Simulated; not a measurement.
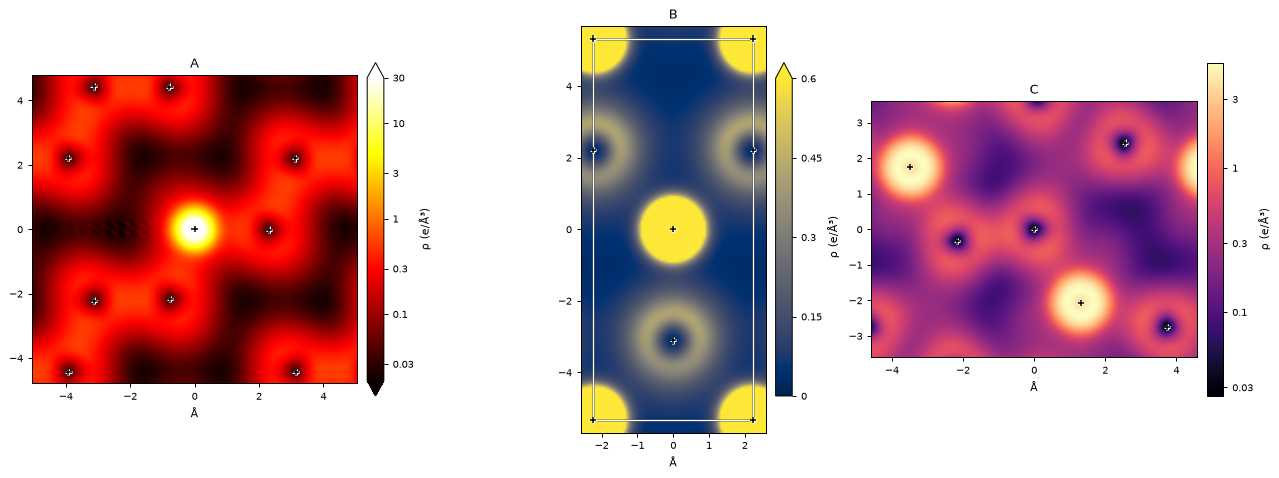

The valence pseudo-density of 3 systems, each on a plane through atoms (crosses mark nuclei in the plane).

Computed with an electronic-structure code, DFT PBEsol, scalar-relativistic, plane waves, PAW.

System 1: P$_{2}$W, the (010) plane of the conventional cell. Space group C2/m.

System 2: CaSi, the (001) plane of the conventional cell. Space group Cmcm.

```
Ca Si
1.0
     4.47336    0.00000    0.00000
     0.00000   10.65985    0.00000
     0.00000    0.00000    3.86164
Ca Si
4 4
Direct
  0.00000 0.36047 0.75000
  0.50000 0.86047 0.75000
  0.00000 0.63953 0.25000
  0.50000 0.13953 0.25000
  0.00000 0.06922 0.75000
  0.50000 0.56922 0.75000
  0.00000 0.93078 0.25000
  0.50000 0.43078 0.25000
```

System 3: CuSi$_{31}$ (cell with a defect), the (11̄0) plane of the calculation cell. Spin-polarised.

```
CELL_PARAMETERS angstrom
5.43383 5.43383 -5.43383
-5.43383 -5.43383 -5.43383
-5.43383 5.43383 5.43383
ATOMIC_POSITIONS crystal
Cu 0.25013 0.50133 0.00112
Si 0.49961 0.25318 0.00104
Si 0.75002 0.00121 0.00100
Si 0.75002 0.50124 0.50100
Si 0.00144 0.50099 0.25056
Si 0.24988 0.25235 0.25101
Si 0.49860 0.99932 0.24929
Si 0.74890 0.74997 0.24964
Si 0.00184 0.75068 0.00082
Si 0.49984 0.50146 0.75261
Si 0.75117 0.25102 0.75089
Si 0.00044 0.25176 0.50340
Si 0.25002 0.00124 0.50104
Si 0.49811 0.74914 0.49853
Si 0.00017 0.00305 0.75133
Si 0.25014 0.75139 0.75220
Si 0.25040 0.74582 0.00039
Si 0.49508 0.50213 0.00136
Si 0.75043 0.25170 0.00089
Si 0.74932 0.75109 0.50018
Si 0.00060 0.75068 0.25041
Si 0.24948 0.50024 0.24513
Si 0.49939 0.25130 0.25038
Si 0.74967 0.00072 0.25107
Si 0.00057 0.00166 0.00098
Si 0.49949 0.75076 0.75088
Si 0.75066 0.50111 0.75151
Si 0.00062 0.50130 0.50170
Si 0.25003 0.25180 0.50206
Si 0.49945 0.00006 0.49986
Si 0.00506 0.25668 0.75692
Si 0.24999 0.00231 0.75160
```

Q: Which map belongs to which system?

A: Panel A is system 3, CuSi$_{31}$: the plane holds Cu and Si. Cu–Si (2.30 Å): the density is about 0.48 e/Å³ at the midpoint. Panel B is system 2, CaSi: the plane holds Ca and Si. Ca–Si (3.10 Å): ρ at the midpoint is about 0.15 e/Å³, with its minimum of 0.14 e/Å³ about 1.4 Å from Ca. Panel C is system 1, P$_{2}$W: the plane holds P and W. P–P (2.19 Å): the density is about 0.8 e/Å³ at the midpoint.

Wall time of the runs: PBEsol cell relaxation (2 runs, 4 to 6 atoms), 96 s to 5.1 min each on one thread; PBEsol relaxation (32 atoms), 6.4 min on 4 threads. They ran on various Arm Neoverse and Intel Xeon processors. Launch command of the longest: `dft run input.yaml --threads 4 --pin off --max-ram 10240MiB --backend cpu --events-out ev --progress --plain --runs-dir out`. Each time covers all that its run computed. The hosts were shared, so the times are rough. The program was a development build.
